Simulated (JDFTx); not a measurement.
## Run report: Ca, geometry relaxation (part 1 of 2)

The run: geometry relaxation of Ca (Fm-3m, 1 atom in the cell). Method and program: Kohn-Sham DFT of a periodic cell, BLYP, SG15-PBE-1.2, no spin polarisation (JDFTx 1.7.0 (patched build)).

The structure derives from an entry of the Crystallography Open Database.

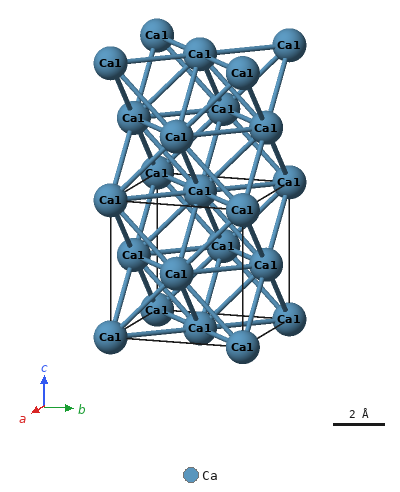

The starting structure (ball-and-stick view of the cell 4 times as large as that of the calculation, set on its symmetry axes, repeated 1 × 1 × 2, seen slightly off an axis; atoms are numbered from 1 in the order of the input). An atom can appear more than once, as a periodic image. Near neighbours in the periodic cell (some may lie outside the picture): Ca has 12 Ca at 3.95 Å.

Input:
```
lattice \
    0.0000000000     5.2802727374     5.2802727374 \
    5.2802727374     0.0000000000     5.2802727374 \
    5.2802727374     5.2802727374     0.0000000000
coords-type Cartesian
ion Ca     0.0000000000     0.0000000000     0.0000000000 1

ion-species pseudo/Ca.upf
elec-cutoff 40
elec-ex-corr gga-x-b88 gga-c-lyp
kpoint-folding 4 4 4
elec-smearing Fermi 0.0018374661
elec-n-bands 10
electronic-SCF nIterations 100 energyDiffThreshold 1e-09
electronic-minimize nIterations 30 energyDiffThreshold 1e-7
forces-output-coords Cartesian
lattice-minimize nIterations 40 energyDiffThreshold 1e-6

dump-name run.$VAR
dump End Ecomponents EigStats BandEigs Kpoints Forces Stress ElecDensity KEdensity
```

Run on 1 thread of AMD EPYC (Zen 5), 32 GiB of memory available, shared host.

Run as:
```bash
jdftx -c 1 -i Ca.in -o Ca.out
```

The program's output:
```
*************** JDFTx 1.7.0 (patched build) ***************

Input parsed successfully to the following command list (including defaults):
[... the input with its defaults ...]

---------- Setting up symmetries ----------

Found 48 point-group symmetries of the bravais lattice
Found 48 space-group symmetries with basis
Applied RMS atom displacement 0 bohrs to make symmetries exact.

---------- Initializing the Grid ----------
R =
[            0      5.28027      5.28027  ]
[      5.28027            0      5.28027  ]
[      5.28027      5.28027            0  ]
unit cell volume = 294.442
G =
[  -0.594968   0.594968   0.594968  ]
[   0.594968  -0.594968   0.594968  ]
[   0.594968   0.594968  -0.594968  ]
Minimum fftbox size, Smin = [  44  44  44  ]
Chosen fftbox size, S = [  48  48  48  ]

---------- Exchange Correlation functional ----------
Initialized LibXC exchange functional 'Becke 88'
Initialized LibXC correlation functional 'Lee, Yang & Parr'

---------- Setting up pseudopotentials ----------
Width of ionic core gaussian charges (only for fluid interactions / plotting) set to 0

Reading pseudopotential file 'pseudo/Ca.upf':
  'Ca' pseudopotential, 'PBE' functional
  Generated using ONCVPSP code by D. R. Hamann
  10 valence electrons, 0 orbitals, 6 projectors, 602 radial grid points, with lMax = 2
  Core radius for overlap checks: 2.06 bohrs.

Initialized 1 species with 1 total atoms.

Folded 1 k-points by 4x4x4 to 64 k-points.

---------- Setting up k-points, bands, fillings ----------
Reduced to 8 k-points under symmetry.
Computing the number of bands and number of electrons
Calculating initial fillings.
nElectrons:  10.000000   nBands: 10   nStates: 8

----- Setting up reduced wavefunction bases (one per k-point) -----
average nbasis = 3559.641 , ideal nbasis = 3557.812

---------- Setting up ewald sum ----------
Optimum gaussian width for ewald sums = 2.691898 bohr.
Real space sum over 2197 unit cells with max indices [  6  6  6  ]
Reciprocal space sum over 2197 terms with max indices [  6  6  6  ]

---------- Allocating electronic variables ----------
Initializing wave functions:  (No orbitals for LCAO)  bandwidth-limited random numbers

--------- Lattice Minimization ---------

Setting the auxilliary hamiltonian equal to the subspace hamiltonian.

-------- Electronic minimization -----------
Will mix electronic density at each iteration.
	FillingsUpdate:  mu: +0.526649231  nElectrons: 10.000000
	FillingsUpdate:  mu: -0.717083337  nElectrons: 10.000000
SCF: Cycle:  0   F: -34.753655259854007   dF: -1.595e+01   |Residual|: 1.806e+00   |deigs|: 1.781e+00
	FillingsUpdate:  mu: -0.824396602  nElectrons: 10.000000
SCF: Cycle:  1   F: -34.585910823363321   dF: +1.677e-01   |Residual|: 1.724e+00   |deigs|: 3.399e-01
	FillingsUpdate:  mu: +0.087117475  nElectrons: 10.000000
SCF: Cycle:  2   F: -36.372146012515081   dF: -1.786e+00   |Residual|: 4.167e-01   |deigs|: 1.000e+00
	FillingsUpdate:  mu: +0.233489008  nElectrons: 10.000000
SCF: Cycle:  3   F: -36.070230666390501   dF: +3.019e-01   |Residual|: 9.453e-01   |deigs|: 4.803e-01
	FillingsUpdate:  mu: +0.116483228  nElectrons: 10.000000
SCF: Cycle:  4   F: -36.605236658562283   dF: -5.350e-01   |Residual|: 3.900e-01   |deigs|: 4.749e-01
	FillingsUpdate:  mu: +0.159084052  nElectrons: 10.000000
SCF: Cycle:  5   F: -36.732267865904852   dF: -1.270e-01   |Residual|: 3.164e-01   |deigs|: 8.540e-02
	FillingsUpdate:  mu: +0.157001126  nElectrons: 10.000000
SCF: Cycle:  6   F: -36.722799234985445   dF: +9.469e-03   |Residual|: 3.261e-01   |deigs|: 2.627e-03
	FillingsUpdate:  mu: +0.168362269  nElectrons: 10.000000
SCF: Cycle:  7   F: -36.768663657081447   dF: -4.586e-02   |Residual|: 2.044e-01   |deigs|: 3.030e-02
	FillingsUpdate:  mu: +0.202023142  nElectrons: 10.000000
SCF: Cycle:  8   F: -36.809945866810388   dF: -4.128e-02   |Residual|: 1.043e-01   |deigs|: 1.095e-01
	FillingsUpdate:  mu: +0.193015553  nElectrons: 10.000000
SCF: Cycle:  9   F: -36.812709898503542   dF: -2.764e-03   |Residual|: 3.573e-02   |deigs|: 3.918e-02
	FillingsUpdate:  mu: +0.192218460  nElectrons: 10.000000
SCF: Cycle: 10   F: -36.812629595684228   dF: +8.030e-05   |Residual|: 3.164e-02   |deigs|: 1.531e-03
	FillingsUpdate:  mu: +0.191004791  nElectrons: 10.000000
SCF: Cycle: 11   F: -36.812157747151950   dF: +4.718e-04   |Residual|: 3.698e-02   |deigs|: 3.973e-03
	FillingsUpdate:  mu: +0.191633440  nElectrons: 10.000000
SCF: Cycle: 12   F: -36.812281586106877   dF: -1.238e-04   |Residual|: 3.537e-02   |deigs|: 1.639e-03
	FillingsUpdate:  mu: +0.191436626  nElectrons: 10.000000
SCF: Cycle: 13   F: -36.812227196928816   dF: +5.439e-05   |Residual|: 3.619e-02   |deigs|: 5.864e-04
	FillingsUpdate:  mu: +0.192510213  nElectrons: 10.000000
SCF: Cycle: 14   F: -36.812705107774001   dF: -4.779e-04   |Residual|: 2.688e-02   |deigs|: 4.121e-03
	FillingsUpdate:  mu: +0.193077891  nElectrons: 10.000000
SCF: Cycle: 15   F: -36.812954848757357   dF: -2.497e-04   |Residual|: 2.084e-02   |deigs|: 2.538e-03
	FillingsUpdate:  mu: +0.195507283  nElectrons: 10.000000
SCF: Cycle: 16   F: -36.813373562310176   dF: -4.187e-04   |Residual|: 2.052e-03   |deigs|: 9.635e-03
	FillingsUpdate:  mu: +0.195611415  nElectrons: 10.000000
SCF: Cycle: 17   F: -36.813381635110012   dF: -8.073e-06   |Residual|: 5.472e-04   |deigs|: 5.131e-04
	FillingsUpdate:  mu: +0.195603433  nElectrons: 10.000000
SCF: Cycle: 18   F: -36.813382823720538   dF: -1.189e-06   |Residual|: 1.286e-04   |deigs|: 8.643e-05
	FillingsUpdate:  mu: +0.195602470  nElectrons: 10.000000
SCF: Cycle: 19   F: -36.813383101154209   dF: -2.774e-07   |Residual|: 3.833e-05   |deigs|: 1.396e-04
	FillingsUpdate:  mu: +0.195594932  nElectrons: 10.000000
SCF: Cycle: 20   F: -36.813383173665486   dF: -7.251e-08   |Residual|: 7.494e-05   |deigs|: 1.981e-04
	FillingsUpdate:  mu: +0.195593993  nElectrons: 10.000000
SCF: Cycle: 21   F: -36.813383202056585   dF: -2.839e-08   |Residual|: 6.555e-05   |deigs|: 4.307e-04
	FillingsUpdate:  mu: +0.195595658  nElectrons: 10.000000
SCF: Cycle: 22   F: -36.813383211067141   dF: -9.011e-09   |Residual|: 6.677e-06   |deigs|: 7.118e-04
	FillingsUpdate:  mu: +0.195595825  nElectrons: 10.000000
SCF: Cycle: 23   F: -36.813383213183499   dF: -2.116e-09   |Residual|: 6.160e-06   |deigs|: 1.520e-03
	FillingsUpdate:  mu: +0.195595684  nElectrons: 10.000000
SCF: Cycle: 24   F: -36.813383213925952   dF: -7.425e-10   |Residual|: 6.472e-06   |deigs|: 8.393e-04
	FillingsUpdate:  mu: +0.195595018  nElectrons: 10.000000
SCF: Cycle: 25   F: -36.813383214013413   dF: -8.746e-11   |Residual|: 1.544e-06   |deigs|: 7.692e-05
SCF: Converged (|Delta E|<1.000000e-09 for 2 iters).

Setting wave functions to eigenvectors of Hamiltonian
# Lattice vectors:
R =
[            0      5.28027      5.28027  ]
[      5.28027            0      5.28027  ]
[      5.28027      5.28027            0  ]
unit cell volume = 294.442

# Strain tensor in Cartesian coordinates:
[            0            0            0  ]
[            0            0            0  ]
[            0            0            0  ]

# Stress tensor in Cartesian coordinates [Eh/a0^3]:
[  7.30602e-06            0            0  ]
[            0  7.30602e-06            0  ]
[            0            0  7.30602e-06  ]

# Ionic positions in cartesian coordinates:
ion Ca   0.000000000000000   0.000000000000000   0.000000000000000 1

# Forces in Cartesian coordinates:
force Ca   0.000000000000000   0.000000000000000  -0.000000000000000 1

# Energy components:
   Eewald =      -21.7075059477485617
       EH =       10.1543331523855898
     Eloc =      -27.6699525761870149
      Enl =       -5.3616724356902399
      Exc =       -4.9915038969456118
       KE =       12.7632062583258161
-------------------------------------
     Etot =      -36.8130954458600144
       TS =        0.0002877681534000
-------------------------------------
        F =      -36.8133832140134132

LatticeMinimize: Iter:   0  F: -36.813383214013413  |grad|_K:  5.601e-04

-------- Electronic minimization -----------
Will mix electronic density at each iteration.
	FillingsUpdate:  mu: +0.195595018  nElectrons: 10.000000
	FillingsUpdate:  mu: +0.195649030  nElectrons: 10.000000
SCF: Cycle:  0   F: -36.813383480464445   dF: -5.832e-08   |Residual|: 2.710e-04   |deigs|: 2.707e-05
	FillingsUpdate:  mu: +0.195636021  nElectrons: 10.000000
SCF: Cycle:  1   F: -36.813383518857016   dF: -3.839e-08   |Residual|: 1.100e-04   |deigs|: 5.957e-05
	FillingsUpdate:  mu: +0.195627573  nElectrons: 10.000000
SCF: Cycle:  2   F: -36.813383526657333   dF: -7.800e-09   |Residual|: 1.643e-05   |deigs|: 3.711e-05
	FillingsUpdate:  mu: +0.195628829  nElectrons: 10.000000
SCF: Cycle:  3   F: -36.813383527045929   dF: -3.886e-10   |Residual|: 4.581e-06   |deigs|: 6.550e-06
	FillingsUpdate:  mu: +0.195628526  nElectrons: 10.000000
SCF: Cycle:  4   F: -36.813383527160177   dF: -1.142e-10   |Residual|: 9.755e-07   |deigs|: 4.214e-06
SCF: Converged (|Delta E|<1.000000e-09 for 2 iters).

Setting wave functions to eigenvectors of Hamiltonian
LatticeMinimize: 	Wolfe criterion not satisfied: alpha: 1  (E-E0)/|gdotd0|: -0.998312  gdotd/gdotd0: 0.992617 (taking cubic step)

-------- Electronic minimization -----------
Will mix electronic density at each iteration.
	FillingsUpdate:  mu: +0.195628526  nElectrons: 10.000000
	FillingsUpdate:  mu: +0.195737186  nElectrons: 10.000000
SCF: Cycle:  0   F: -36.813383954260061   dF: -2.344e-07   |Residual|: 5.447e-04   |deigs|: 2.816e-06
	FillingsUpdate:  mu: +0.195710950  nElectrons: 10.000000
SCF: Cycle:  1   F: -36.813384109214695   dF: -1.550e-07   |Residual|: 2.206e-04   |deigs|: 1.155e-04
	FillingsUpdate:  mu: +0.195694155  nElectrons: 10.000000
SCF: Cycle:  2   F: -36.813384140774829   dF: -3.156e-08   |Residual|: 3.283e-05   |deigs|: 7.273e-05
	FillingsUpdate:  mu: +0.195696710  nElectrons: 10.000000
SCF: Cycle:  3   F: -36.813384142371596   dF: -1.597e-09   |Residual|: 9.040e-06   |deigs|: 1.213e-05
	FillingsUpdate:  mu: +0.195696121  nElectrons: 10.000000
SCF: Cycle:  4   F: -36.813384142812815   dF: -4.412e-10   |Residual|: 1.989e-06   |deigs|: 1.885e-06
	FillingsUpdate:  mu: +0.195696091  nElectrons: 10.000000
SCF: Cycle:  5   F: -36.813384142880714   dF: -6.790e-11   |Residual|: 9.448e-07   |deigs|: 3.455e-07
SCF: Converged (|Delta E|<1.000000e-09 for 2 iters).

Setting wave functions to eigenvectors of Hamiltonian
LatticeMinimize: 	Wolfe criterion not satisfied: alpha: 3  (E-E0)/|gdotd0|: -2.96123  gdotd/gdotd0: 0.971405 (taking cubic step)

-------- Electronic minimization -----------
Will mix electronic density at each iteration.
	FillingsUpdate:  mu: +0.195696091  nElectrons: 10.000000
	FillingsUpdate:  mu: +0.195913518  nElectrons: 10.000000
SCF: Cycle:  0   F: -36.813384575070742   dF: -9.367e-07   |Residual|: 1.091e-03   |deigs|: 3.017e-07
	FillingsUpdate:  mu: +0.195861098  nElectrons: 10.000000
SCF: Cycle:  1   F: -36.813385195794517   dF: -6.207e-07   |Residual|: 4.413e-04   |deigs|: 2.311e-04
	FillingsUpdate:  mu: +0.195827393  nElectrons: 10.000000
SCF: Cycle:  2   F: -36.813385323216060   dF: -1.274e-07   |Residual|: 6.594e-05   |deigs|: 1.457e-04
	FillingsUpdate:  mu: +0.195832703  nElectrons: 10.000000
SCF: Cycle:  3   F: -36.813385329906907   dF: -6.691e-09   |Residual|: 1.861e-05   |deigs|: 2.505e-05
	FillingsUpdate:  mu: +0.195831457  nElectrons: 10.000000
SCF: Cycle:  4   F: -36.813385331673381   dF: -1.766e-09   |Residual|: 3.840e-06   |deigs|: 3.702e-06
	FillingsUpdate:  mu: +0.195831386  nElectrons: 10.000000
SCF: Cycle:  5   F: -36.813385331950826   dF: -2.774e-10   |Residual|: 1.920e-06   |deigs|: 3.653e-07
	FillingsUpdate:  mu: +0.195831435  nElectrons: 10.000000
SCF: Cycle:  6   F: -36.813385332013240   dF: -6.241e-11   |Residual|: 1.715e-06   |deigs|: 3.558e-07
SCF: Converged (|Delta E|<1.000000e-09 for 2 iters).

Setting wave functions to eigenvectors of Hamiltonian
LatticeMinimize: 	Wolfe criterion not satisfied: alpha: 7  (E-E0)/|gdotd0|: -6.75219  gdotd/gdotd0: 0.926703 (taking cubic step)

-------- Electronic minimization -----------
Will mix electronic density at each iteration.
	FillingsUpdate:  mu: +0.195831435  nElectrons: 10.000000
	FillingsUpdate:  mu: +0.196266170  nElectrons: 10.000000
SCF: Cycle:  0   F: -36.813384981327133   dF: -4.222e-06   |Residual|: 2.222e-03   |deigs|: 9.849e-07
	FillingsUpdate:  mu: +0.196163025  nElectrons: 10.000000
SCF: Cycle:  1   F: -36.813387041421201   dF: -2.060e-06   |Residual|: 8.675e-04   |deigs|: 4.564e-04
	FillingsUpdate:  mu: +0.196097561  nElectrons: 10.000000
SCF: Cycle:  2   F: -36.813387498105399   dF: -4.567e-07   |Residual|: 1.159e-04   |deigs|: 2.852e-04
	FillingsUpdate:  mu: +0.196104676  nElectrons: 10.000000
SCF: Cycle:  3   F: -36.813387527649304   dF: -2.954e-08   |Residual|: 2.310e-05   |deigs|: 3.676e-05
	FillingsUpdate:  mu: +0.196099835  nElectrons: 10.000000
SCF: Cycle:  4   F: -36.813387537828071   dF: -1.018e-08   |Residual|: 2.140e-05   |deigs|: 1.672e-05
	FillingsUpdate:  mu: +0.196101062  nElectrons: 10.000000
SCF: Cycle:  5   F: -36.813387540016990   dF: -2.189e-09   |Residual|: 8.638e-06   |deigs|: 5.615e-06
	FillingsUpdate:  mu: +0.196101871  nElectrons: 10.000000
SCF: Cycle:  6   F: -36.813387540603159   dF: -5.862e-10   |Residual|: 3.139e-06   |deigs|: 3.522e-06
	FillingsUpdate:  mu: +0.196102676  nElectrons: 10.000000
SCF: Cycle:  7   F: -36.813387540739249   dF: -1.361e-10   |Residual|: 3.430e-06   |deigs|: 3.505e-06
SCF: Converged (|Delta E|<1.000000e-09 for 2 iters).

Setting wave functions to eigenvectors of Hamiltonian
# Lattice vectors:
R =
[            0      5.27642      5.27642  ]
[      5.27642            0      5.27642  ]
[      5.27642      5.27642            0  ]
unit cell volume = 293.798

# Strain tensor in Cartesian coordinates:
[ -0.000728909            0            0  ]
[            0 -0.000728909            0  ]
[            0            0 -0.000728909  ]
```
